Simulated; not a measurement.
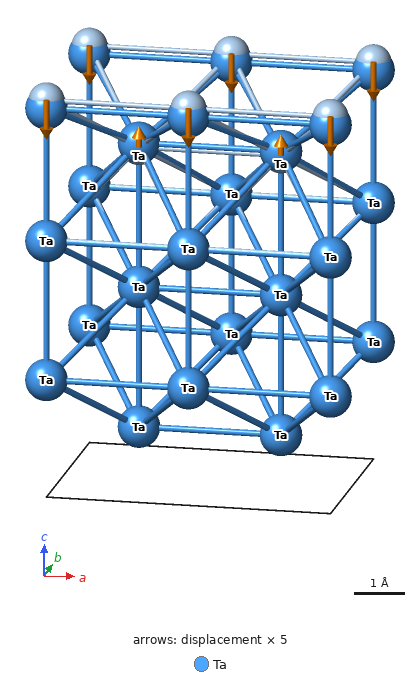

This is a constrained relaxation of a slab of composition Ta (cut from the Fm-3m phase). The starting structure is drawn faded, the final one solid; orange arrows show the displacements, 5 times their true length.

A ball-and-stick model of the 2 × 1 repeat of the cell, outlined in the plane, without the vacuum, seen slightly off an axis.

Case: clean slab, lower half held. The slab is the (1 1 0) face of Ta. 3 atoms are held fixed.

These are results of an electronic-structure code, DFT PBEsol, scalar-relativistic, plane waves, PAW, not measurements.

Input file:
```yaml
crystal:
  lattice:
    - [2.952588334, 0.0, 0.0]
    - [0.0, 4.1755904661, 0.0]
    - [0.0, 0.0, 24.3814708351]
  atoms:
    - { symbol: Ta, position: [0.5, 0.5, 0.3486253991] }
    - { symbol: Ta, position: [0.0, 0.0, 0.4091752394] }
    - { symbol: Ta, position: [0.5, 0.5, 0.4697250798] }
    - { symbol: Ta, position: [0.0, 0.0, 0.5302749202] }
    - { symbol: Ta, position: [0.5, 0.5, 0.5908247606] }
    - { symbol: Ta, position: [0.0, 0.0, 0.6513746009] }
basis:
  ecutwfc: 420
kpoints:
  mp_grid: { grid: [10, 7, 1] }
hamiltonian:
  xc: pbesol
scf:
  occupations: { method: gaussian, width: 0.1 }
output:
  forces: true
  eigenvalues: true
relax:
  adjacent_minimum: "off"
  f_tol: 0.03
  max_steps: 70
  constraints: [{ sites: [0, 1, 2] }]
efield:
  axis: 3
  dipole_correction: true
  ramp_width: 0.04
```

Run as
```bash
dft run input.yaml --threads 2 --pin off --max-ram 5120MiB --backend cpu --events-out ev --progress --plain --runs-dir out
```

Describe the change and its energy.

Over 3 geometry steps the energy falls by 0.186 eV per cell of the calculation. Largest force component left free by the constraints: 1.7 eV/Å at the start, 0.0096 eV/Å at the end. Ta6 moves most: 0.17 Å along the normal (−c). The lattice vectors keep their values. Near-neighbour distances that change, for instance: Ta4–Ta6 2.953 → 2.801 Å, Ta5–Ta6 2.953 → 2.833 Å, Ta3–Ta5 2.953 → 3.042 Å, Ta4–Ta5 2.953 → 3.006 Å.
